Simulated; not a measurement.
CdO$_{2}$

```xyz
6
Lattice="0.0000 0.0000 -4.1481 3.4762 0.0000 0.0000 0.0000 -6.0210 0.0000" Properties=species:S:1:pos:R:3 pbc="T T T"
Cd    2.6072   -4.5158    0.0000
O     0.8691   -3.5122   -1.0130
O     2.6072   -2.5088   -3.1350
Cd    0.8691   -1.5053    0.0000
O     2.6072   -0.5017   -1.0130
O     0.8691   -5.5193   -3.1350
```

Space group P-3m1; a structure from a database of computed crystals, not necessarily the ambient phase; spin-polarised.

Theory: DFT r2SCAN, scalar-relativistic, plane waves, PAW.

The density is the valence pseudo-density of a PAW calculation; it isn't the true density close to the nuclei.

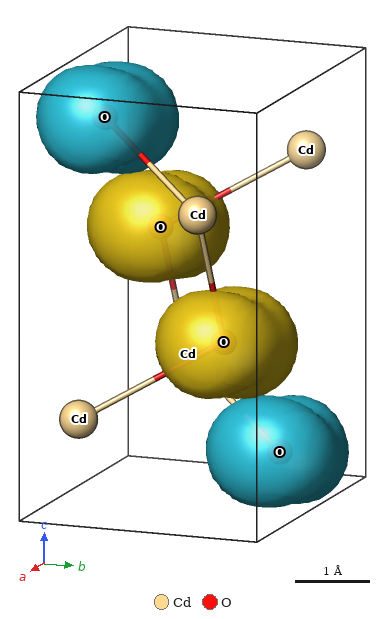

Figure 1. Isosurfaces of the spin density at +0.03 (yellow) and −0.03 e/Å³ (cyan), seen slightly off an axis. Sticks mark near contacts.

Question: Where is the spin, and how is it ordered?

Answer: The spin density sits on O: +0.8 μB (×2) and −0.8 μB (×2) in one cell of 6 atoms: antiferromagnetic in this solution, which needn't be the ground state, with some nearest magnetic neighbours parallel and some opposed. The cell of the calculation (6 atoms) carries 0.0 μB of net spin moment.

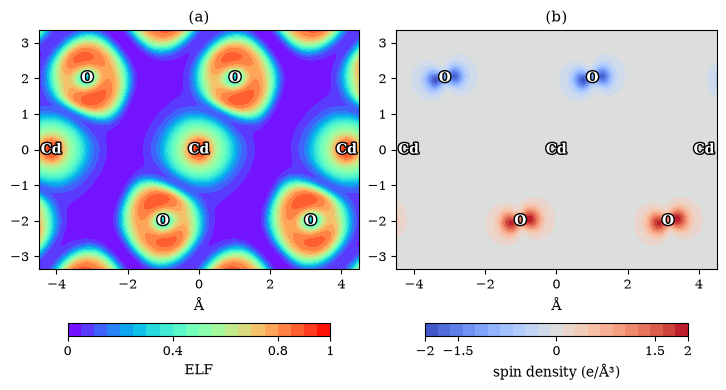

Figure 2. (a) ELF; (b) spin density on the (010) plane of the cell of the magnetic structure.

Question: Interpret the plot.

Answer:
- The plane passes through Cd and O nuclei.
- Cd–O (2.25 Å): the ELF peaks at about 0.85 in the valence shell of O, 0.6 Å from its nucleus, and drops to about 0.10 between the two atoms (no localised pair shows between them).
- The features right at Cd lie inside the PAW spheres, where the map follows smoothed inner orbitals and isn't to be read closely.

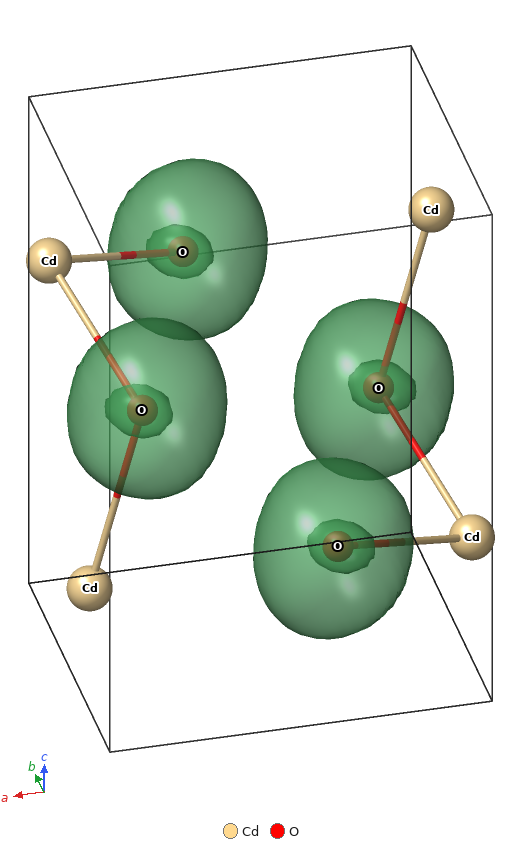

Figure 3. Isosurface of the electron localisation function at 0.65 (green), seen at an oblique angle. Core shells and regions of very low density are left out. Sticks mark near contacts.

Question: Describe the localisation domains.

Answer: The ELF exceeds this value in four regions wrapped around O (the valence shell of each), counted in one cell of 6 atoms. Regions shared between cells count once.

Question: Does the calculation make it a metal, or give it a gap?

Answer: It has no gap at the Fermi level in this calculation.

Time and hardware: the r2SCAN single point behind this (6 atoms in its input) needed 4.1 min on one thread of Arm Neoverse V2, with a peak memory of 1.3 GiB. Launch command: `dft run input.yaml --threads 1 --pin off --max-ram 2560MiB --backend cpu --events-out ev --progress --plain --runs-dir out`. The host was shared with other jobs. The program was a development build.
